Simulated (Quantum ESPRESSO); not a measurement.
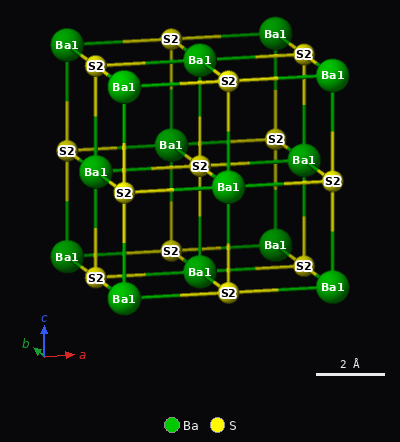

Figure 1. The structure (ball-and-stick view of the cell 4 times as large as that of the calculation, set on its symmetry axes, seen slightly off an axis; atoms are numbered from 1 in the order of the input). An atom can appear more than once, as a periodic image.

## Electronic-structure run of BaS

BaS (Fm-3m, 2 atoms in the cell), computed with Kohn-Sham DFT of a periodic cell, PBE, PseudoDojo 0.4.1 SR PBE standard, no spin polarisation (Quantum ESPRESSO 7.5).

The structure derives from an entry of the Crystallography Open Database.

## Log
```
This program is part of the open-source Quantum ESPRESSO suite
     for quantum simulation of materials; please cite
         "P. Giannozzi et al., J. Phys.:Condens. Matter 21 395502 (2009);
         "P. Giannozzi et al., J. Phys.:Condens. Matter 29 465901 (2017);
         "P. Giannozzi et al., J. Chem. Phys. 152 154105 (2020);
          URL
     in publications or presentations arising from this work. More details at

     Message from routine setup:
     using ibrav=0 with symmetry is DISCOURAGED, use correct ibrav instead

     G-vector sticks info
     --------------------
     sticks:   dense  smooth     PW     G-vecs:    dense   smooth      PW
     Sum        1039    1039    313                22219    22219    3647

     Using Slab Decomposition

     bravais-lattice index     =            0
     lattice parameter (alat)  =       8.5352  a.u.
     unit-cell volume          =     439.6725 (a.u.)^3
     number of atoms/cell      =            2
     number of atomic types    =            2
     number of electrons       =        16.00
     number of Kohn-Sham states=           14
     kinetic-energy cutoff     =      52.0000  Ry
     charge density cutoff     =     208.0000  Ry
     scf convergence threshold =      4.0E-10
     mixing beta               =       0.5000
     number of iterations used =            8  plain     mixing
     Exchange-correlation= PBE
                           (   1   4   3   4   0   0   0)

     celldm(1)=   8.535221  celldm(2)=   0.000000  celldm(3)=   0.000000
     celldm(4)=   0.000000  celldm(5)=   0.000000  celldm(6)=   0.000000

     crystal axes: (cart. coord. in units of alat)
               a(1) = (   0.000000   0.707107   0.707107 )
               a(2) = (   0.707107   0.000000   0.707107 )
               a(3) = (   0.707107   0.707107   0.000000 )

     reciprocal axes: (cart. coord. in units 2 pi/alat)
               b(1) = ( -0.707107  0.707107  0.707107 )
               b(2) = (  0.707107 -0.707107  0.707107 )
               b(3) = (  0.707107  0.707107 -0.707107 )

     PseudoPot. # 1 for Ba read from file:
     Ba.upf
     Pseudo is Norm-conserving + core correction, Zval = 10.0
     Generated using ONCVPSP code by D. R. Hamann
     Using radial grid of 1958 points,  6 beta functions with:
                l(1) =   0
                l(2) =   0
                l(3) =   1
                l(4) =   1
                l(5) =   2
                l(6) =   2

     PseudoPot. # 2 for S  read from file:
     S.upf
     Pseudo is Norm-conserving + core correction, Zval =  6.0
     Generated using ONCVPSP code by D. R. Hamann
     Using radial grid of 1146 points,  6 beta functions with:
                l(1) =   0
                l(2) =   0
                l(3) =   1
                l(4) =   1
                l(5) =   2
                l(6) =   2

     atomic species   valence    mass     pseudopotential
     Ba               10.00   137.32700     Ba( 1.00)
     S                 6.00    32.06000     S ( 1.00)

     48 Sym. Ops., with inversion, found

   Cartesian axes

     site n.     atom                  positions (alat units)
         1        Ba     tau(   1) = (   0.0000000   0.0000000   0.0000000  )
         2        S      tau(   2) = (   0.7071068   0.7071068   0.7071068  )

     number of k points=    20  Fermi-Dirac smearing, width (Ry)=  0.0037
                       cart. coord. in units 2pi/alat
        k(    1) = (   0.0000000   0.0000000   0.0000000), wk =   0.0058309
        k(    2) = (   0.1010153   0.1010153  -0.1010153), wk =   0.0466472
        k(    3) = (   0.2020305   0.2020305  -0.2020305), wk =   0.0466472
        k(    4) = (   0.3030458   0.3030458  -0.3030458), wk =   0.0466472
        k(    5) = (   0.2020305  -0.0000000   0.0000000), wk =   0.0349854
        k(    6) = (   0.3030458   0.1010153  -0.1010153), wk =   0.1399417
        k(    7) = (   0.4040610   0.2020305  -0.2020305), wk =   0.1399417
        k(    8) = (  -0.2020305  -0.4040610   0.4040610), wk =   0.1399417
        k(    9) = (  -0.1010153  -0.3030458   0.3030458), wk =   0.1399417
        k(   10) = (  -0.0000000  -0.2020305   0.2020305), wk =   0.0699708
        k(   11) = (   0.4040610  -0.0000000   0.0000000), wk =   0.0349854
        k(   12) = (   0.5050763   0.1010153  -0.1010153), wk =   0.1399417
        k(   13) = (  -0.1010153  -0.5050763   0.5050763), wk =   0.1399417
        k(   14) = (   0.0000000  -0.4040610   0.4040610), wk =   0.0699708
        k(   15) = (   0.6060915  -0.0000000   0.0000000), wk =   0.0349854
        k(   16) = (  -0.0000000  -0.6060915   0.6060915), wk =   0.0699708
        k(   17) = (   0.4040610   0.2020305   0.0000000), wk =   0.1399417
        k(   18) = (  -0.2020305  -0.4040610   0.6060915), wk =   0.2798834
        k(   19) = (  -0.1010153  -0.5050763   0.7071068), wk =   0.1399417
        k(   20) = (   0.0000000  -0.4040610   0.6060915), wk =   0.1399417

     Dense  grid:    22219 G-vectors     FFT dimensions: (  40,  40,  40)

     Initial potential from superposition of free atoms

     starting charge      15.9834, renormalised to      16.0000
     Starting wfcs are    9 randomized atomic wfcs +    5 random wfcs

     Self-consistent Calculation

     iteration #  1     ecut=    52.00 Ry     beta= 0.50
     Davidson diagonalization with overlap
     ethr =  1.00E-02,  avg # of iterations =  7.1

     Threshold (ethr) on eigenvalues was too large:
     Diagonalizing with lowered threshold

     Davidson diagonalization with overlap
     ethr =  8.38E-04,  avg # of iterations =  1.8

     total energy              =     -78.52765012 Ry
     estimated scf accuracy    <       0.13292078 Ry

     iteration #  2     ecut=    52.00 Ry     beta= 0.50
     Davidson diagonalization with overlap
     ethr =  8.31E-04,  avg # of iterations =  2.0

     total energy              =     -78.55955185 Ry
     estimated scf accuracy    <       0.01447386 Ry

     iteration #  3     ecut=    52.00 Ry     beta= 0.50
     Davidson diagonalization with overlap
     ethr =  9.05E-05,  avg # of iterations =  2.7

     total energy              =     -78.56265876 Ry
     estimated scf accuracy    <       0.00185872 Ry

     iteration #  4     ecut=    52.00 Ry     beta= 0.50
     Davidson diagonalization with overlap
     ethr =  1.16E-05,  avg # of iterations =  3.8

     total energy              =     -78.56278058 Ry
     estimated scf accuracy    <       0.00003587 Ry

     iteration #  5     ecut=    52.00 Ry     beta= 0.50
     Davidson diagonalization with overlap
     ethr =  2.24E-07,  avg # of iterations =  3.2

     total energy              =     -78.56279135 Ry
     estimated scf accuracy    <       0.00000137 Ry

     iteration #  6     ecut=    52.00 Ry     beta= 0.50
     Davidson diagonalization with overlap
     ethr =  8.59E-09,  avg # of iterations =  2.2

     total energy              =     -78.56279215 Ry
     estimated scf accuracy    <       0.00000009 Ry

     iteration #  7     ecut=    52.00 Ry     beta= 0.50
     Davidson diagonalization with overlap
     ethr =  5.69E-10,  avg # of iterations =  2.0

     total energy              =     -78.56279217 Ry
     estimated scf accuracy    <          3.4E-09 Ry

     iteration #  8     ecut=    52.00 Ry     beta= 0.50
     Davidson diagonalization with overlap
     ethr =  2.14E-11,  avg # of iterations =  3.1

     total energy              =     -78.56279217 Ry
     estimated scf accuracy    <          2.0E-09 Ry

     iteration #  9     ecut=    52.00 Ry     beta= 0.50
     Davidson diagonalization with overlap
     ethr =  1.23E-11,  avg # of iterations =  2.0

     total energy              =     -78.56279217 Ry
     estimated scf accuracy    <          9.9E-10 Ry

     iteration # 10     ecut=    52.00 Ry     beta= 0.50
     Davidson diagonalization with overlap
     ethr =  6.20E-12,  avg # of iterations =  2.0

     End of self-consistent calculation

          k = 0.0000 0.0000 0.0000 (  2733 PWs)   bands (ev):

   -20.1604  -5.2016  -5.2016  -5.2016  -4.4388   5.8936   5.8936   5.8936
     9.5198   9.7999   9.7999   9.7999  10.7235  10.7235

          k = 0.1010 0.1010-0.1010 (  2761 PWs)   bands (ev):

   -20.1521  -5.5694  -5.2089  -5.2089  -4.0546   5.3930   5.6368   5.6368
     9.8041  10.0985  10.0985  10.2734  11.2985  11.2985

          k = 0.2020 0.2020-0.2020 (  2794 PWs)   bands (ev):

   -20.1333  -6.0365  -5.2250  -5.2250  -3.5477   4.5752   5.1757   5.1757
    10.1452  10.9224  10.9224  11.6243  12.6873  12.6873

          k = 0.3030 0.3030-0.3030 (  2797 PWs)   bands (ev):

   -20.1181  -6.3059  -5.2378  -5.2378  -3.2430   4.0587   4.8759   4.8759
    10.9845  11.9579  11.9909  11.9909  14.2423  14.2423

          k = 0.2020-0.0000 0.0000 (  2758 PWs)   bands (ev):

   -20.1494  -5.5760  -5.2380  -5.2380  -4.0158   5.0569   5.8036   5.8036
     9.3138  10.0638  10.4851  10.4851  10.8973  12.1669

          k = 0.3030 0.1010-0.1010 (  2780 PWs)   bands (ev):

   -20.1342  -5.8881  -5.2677  -5.2556  -3.7160   4.6239   5.4422   5.5424
     9.2749  10.8844  11.2512  11.3004  11.6241  13.5234

          k = 0.4041 0.2020-0.2020 (  2777 PWs)   bands (ev):

   -20.1179  -6.1622  -5.2885  -5.2759  -3.4505   4.3547   5.0106   5.1441
     9.9012  11.8766  12.1532  12.2807  13.0264  14.2227

          k =-0.2020-0.4041 0.4041 (  2788 PWs)   bands (ev):

   -20.1128  -6.2448  -5.3256  -5.2566  -3.3475   4.2083   4.9039   5.0193
    10.9682  11.1923  12.0751  12.8238  14.1471  14.6867

          k =-0.1010-0.3030 0.3030 (  2790 PWs)   bands (ev):

   -20.1228  -6.1126  -5.3290  -5.2241  -3.4571   4.3467   4.9373   5.3560
    10.2212  11.0323  11.4753  12.1013  12.9627  14.1417

          k =-0.0000-0.2020 0.2020 (  2782 PWs)   bands (ev):

   -20.1403  -5.8308  -5.2784  -5.2027  -3.7530   4.8209   5.2335   5.6839
     9.8131  10.2905  10.5683  11.0755  11.9916  12.5545

          k = 0.4041-0.0000 0.0000 (  2810 PWs)   bands (ev):

   -20.1249  -5.8231  -5.3189  -5.3189  -3.8727   4.6512   5.7299   5.7299
     8.5526  10.8469  11.3444  12.0905  12.0905  14.5326

          k = 0.5051 0.1010-0.1010 (  2783 PWs)   bands (ev):

   -20.1123  -5.8957  -5.3865  -5.3407  -3.8779   4.8446   5.4387   5.5461
     8.6817  11.7038  12.0696  12.7053  12.8301  14.5944

          k =-0.1010-0.5051 0.5051 (  2797 PWs)   bands (ev):

   -20.1060  -5.9803  -5.4996  -5.3173  -3.7038   4.7594   5.2002   5.2651
     9.5620  11.6571  12.5370  12.7303  13.4653  14.1032

          k = 0.0000-0.4041 0.4041 (  2778 PWs)   bands (ev):

   -20.1107  -6.0726  -5.4766  -5.2656  -3.5164   4.4086   4.9530   5.4127
    10.7582  10.8712  11.6450  11.9904  14.3588  14.7786

          k = 0.6061-0.0000 0.0000 (  2790 PWs)   bands (ev):

   -20.1056  -5.7293  -5.3831  -5.3831  -4.2515   5.2363   5.7580   5.7580
     8.0991  11.7570  11.7869  13.3180  13.3180  13.9148

          k =-0.0000-0.6061 0.6061 (  2802 PWs)   bands (ev):

   -20.1028  -5.6570  -5.5901  -5.3730  -4.1283   5.3871   5.4288   5.5818
     8.4660  12.3235  12.3322  12.6459  13.1629  13.4972

          k = 0.4041 0.2020 0.0000 (  2780 PWs)   bands (ev):

   -20.1204  -5.9920  -5.3681  -5.2714  -3.6383   4.5325   5.1426   5.5668
     9.3116  11.2006  11.8150  12.2303  12.5807  14.3239

          k =-0.2020-0.4041 0.6061 (  2790 PWs)   bands (ev):

   -20.1092  -6.0623  -5.4238  -5.3199  -3.5794   4.5363   5.0494   5.3164
    10.0127  11.1614  12.3536  12.5556  13.7413  14.8103

          k =-0.1010-0.5051 0.7071 (  2785 PWs)   bands (ev):

   -20.1048  -5.8020  -5.4697  -5.4390  -3.9280   5.0548   5.2945   5.5650
     8.9126  11.7417  12.0958  13.0527  13.2762  13.9685

          k = 0.0000-0.4041 0.6061 (  2777 PWs)   bands (ev):

   -20.1034  -5.8395  -5.5616  -5.4158  -3.7707   4.7769   5.3279   5.3988
     9.8450  10.7511  12.3369  12.9905  13.1512  15.0714

     the Fermi energy is     7.0796 ev

!    total energy              =     -78.56279217 Ry
     estimated scf accuracy    <          6.5E-13 Ry
     smearing contrib. (-TS)   =      -0.00000000 Ry
     internal energy E=F+TS    =     -78.56279217 Ry

     The total energy is F=E-TS. E is the sum of the following terms:
     one-electron contribution =      -5.46360218 Ry
     hartree contribution      =       9.19921821 Ry
     xc contribution           =     -19.80709977 Ry
     ewald contribution        =     -62.49130843 Ry

     convergence has been achieved in  10 iterations

     Forces acting on atoms (cartesian axes, Ry/au):

     atom    1 type  1   force =    -0.00000000    0.00000000    0.00000000
     atom    2 type  2   force =    -0.00000000    0.00000000    0.00000000

     Total force =     0.000000     Total SCF correction =     0.000000

     Computing stress (Cartesian axis) and pressure

          total   stress  (Ry/bohr**3)                   (kbar)     P=       11.10
   0.00007547  -0.00000000  -0.00000000           11.10       -0.00       -0.00
  -0.00000000   0.00007547  -0.00000000           -0.00       11.10       -0.00
  -0.00000000  -0.00000000   0.00007547           -0.00       -0.00       11.10

=------------------------------------------------------------------------------=
   JOB DONE.
=------------------------------------------------------------------------------=
```

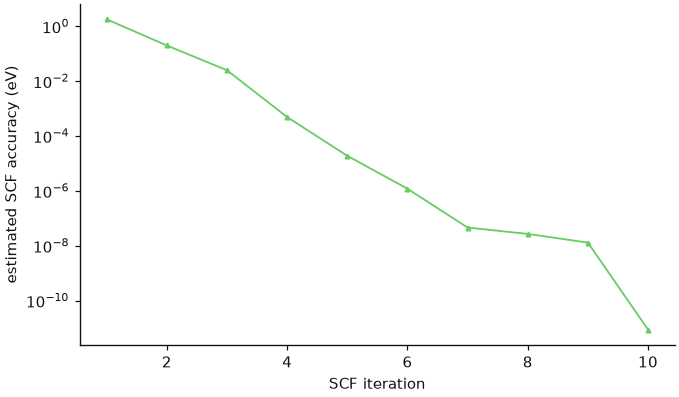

Figure 2. Convergence of the self-consistent field: estimated SCF accuracy against the iteration. The field takes 10 iterations in all.

The run was set up as follows.

## The input
```
&CONTROL
  calculation = 'scf'
  prefix = 'pwscf'
  outdir = './tmp'
  pseudo_dir = './pseudo'
  tprnfor = .true.
  tstress = .true.
  disk_io = 'low'
/
&SYSTEM
  ibrav = 0
  A = 4.51664456
  nat = 2
  ntyp = 2
  ecutwfc = 52
  nbnd = 14
  occupations = 'smearing'
  smearing = 'fd'
  degauss = 0.00367493
/
&ELECTRONS
  conv_thr = 4d-10
  electron_maxstep = 120
  mixing_beta = 0.5
/
ATOMIC_SPECIES
Ba   137.3270 Ba.upf
S     32.0600 S.upf
CELL_PARAMETERS alat
   0.0000000000    0.7071067819    0.7071067819
   0.7071067819    0.0000000000    0.7071067819
   0.7071067819    0.7071067819    0.0000000000
ATOMIC_POSITIONS alat
Ba     0.0000000000    0.0000000000    0.0000000000
S      0.7071067819    0.7071067819    0.7071067819
K_POINTS automatic
7 7 7 0 0 0
```

## File bands.in
```
&CONTROL
  calculation = 'bands'
  prefix = 'pwscf'
  outdir = './tmp'
  pseudo_dir = './pseudo'
  disk_io = 'low'
  verbosity = 'high'
/
&SYSTEM
  ibrav = 0
  A = 4.51664456
  nat = 2
  ntyp = 2
  ecutwfc = 52
  nbnd = 14
  occupations = 'smearing'
  smearing = 'fd'
  degauss = 0.00367493
/
&ELECTRONS
  conv_thr = 1d-08
  electron_maxstep = 120
  mixing_beta = 0.5
  diago_full_acc = .true.
  startingwfc = 'random'
/
ATOMIC_SPECIES
Ba   137.3270 Ba.upf
S     32.0600 S.upf
CELL_PARAMETERS alat
   0.0000000000    0.7071067819    0.7071067819
   0.7071067819    0.0000000000    0.7071067819
   0.7071067819    0.7071067819    0.0000000000
ATOMIC_POSITIONS alat
Ba     0.0000000000    0.0000000000    0.0000000000
S      0.7071067819    0.7071067819    0.7071067819
K_POINTS crystal
60
 0.0000000000  0.0000000000  0.0000000000 1
 0.0625000000  0.0000000000  0.0625000000 1
 0.1250000000  0.0000000000  0.1250000000 1
 0.1875000000  0.0000000000  0.1875000000 1
 0.2500000000  0.0000000000  0.2500000000 1
 0.3125000000  0.0000000000  0.3125000000 1
 0.3750000000  0.0000000000  0.3750000000 1
 0.4375000000  0.0000000000  0.4375000000 1
 0.5000000000  0.0000000000  0.5000000000 1
 0.5000000000  0.0625000000  0.5625000000 1
 0.5000000000  0.1250000000  0.6250000000 1
 0.5000000000  0.1875000000  0.6875000000 1
 0.5000000000  0.2500000000  0.7500000000 1
 0.4375000000  0.3125000000  0.7500000000 1
 0.3750000000  0.3750000000  0.7500000000 1
 0.3375000000  0.3375000000  0.6750000000 1
 0.3000000000  0.3000000000  0.6000000000 1
 0.2625000000  0.2625000000  0.5250000000 1
 0.2250000000  0.2250000000  0.4500000000 1
 0.1875000000  0.1875000000  0.3750000000 1
 0.1500000000  0.1500000000  0.3000000000 1
 0.1125000000  0.1125000000  0.2250000000 1
 0.0750000000  0.0750000000  0.1500000000 1
 0.0375000000  0.0375000000  0.0750000000 1
 0.0000000000  0.0000000000  0.0000000000 1
 0.0625000000  0.0625000000  0.0625000000 1
 0.1250000000  0.1250000000  0.1250000000 1
 0.1875000000  0.1875000000  0.1875000000 1
 0.2500000000  0.2500000000  0.2500000000 1
 0.3125000000  0.3125000000  0.3125000000 1
 0.3750000000  0.3750000000  0.3750000000 1
 0.4375000000  0.4375000000  0.4375000000 1
 0.5000000000  0.5000000000  0.5000000000 1
 0.5250000000  0.4500000000  0.5250000000 1
 0.5500000000  0.4000000000  0.5500000000 1
 0.5750000000  0.3500000000  0.5750000000 1
 0.6000000000  0.3000000000  0.6000000000 1
 0.6250000000  0.2500000000  0.6250000000 1
 0.5833333333  0.2500000000  0.6666666667 1
 0.5416666667  0.2500000000  0.7083333333 1
 0.5000000000  0.2500000000  0.7500000000 1
 0.5000000000  0.2857142857  0.7142857143 1
 0.5000000000  0.3214285714  0.6785714286 1
 0.5000000000  0.3571428571  0.6428571429 1
 0.5000000000  0.3928571429  0.6071428571 1
 0.5000000000  0.4285714286  0.5714285714 1
 0.5000000000  0.4642857143  0.5357142857 1
 0.5000000000  0.5000000000  0.5000000000 1
 0.4821428571  0.4821428571  0.5357142857 1
 0.4642857143  0.4642857143  0.5714285714 1
 0.4464285714  0.4464285714  0.6071428571 1
 0.4285714286  0.4285714286  0.6428571429 1
 0.4107142857  0.4107142857  0.6785714286 1
 0.3928571429  0.3928571429  0.7142857143 1
 0.3750000000  0.3750000000  0.7500000000 1
 0.6250000000  0.2500000000  0.6250000000 1
 0.5937500000  0.1875000000  0.5937500000 1
 0.5625000000  0.1250000000  0.5625000000 1
 0.5312500000  0.0625000000  0.5312500000 1
 0.5000000000  0.0000000000  0.5000000000 1
```

Command:
```bash
OMP_NUM_THREADS=1 pw.x -in pw.in > pw.out
OMP_NUM_THREADS=1 pw.x -in bands.in > bands.out
```

## Key numbers

| quantity | value |
| --- | --- |
| outcome | converged |
| space group (tolerance 0.01 Å) | Fm-3m (225) |
| electrons treated | 16 |
| free energy | −1068.9012 eV |
| gap on the k-point mesh | 2.21 eV |
| gap on the band path | 2.15 eV |
| pressure | 1.11 GPa |
| largest force (length of the vector) | under 0.001 eV/Å |
| hardware | 1 thread of Arm Neoverse V1, 24 GiB of memory available, shared host |
| wall time | 49 s |
| peak memory | 0.08 GiB |
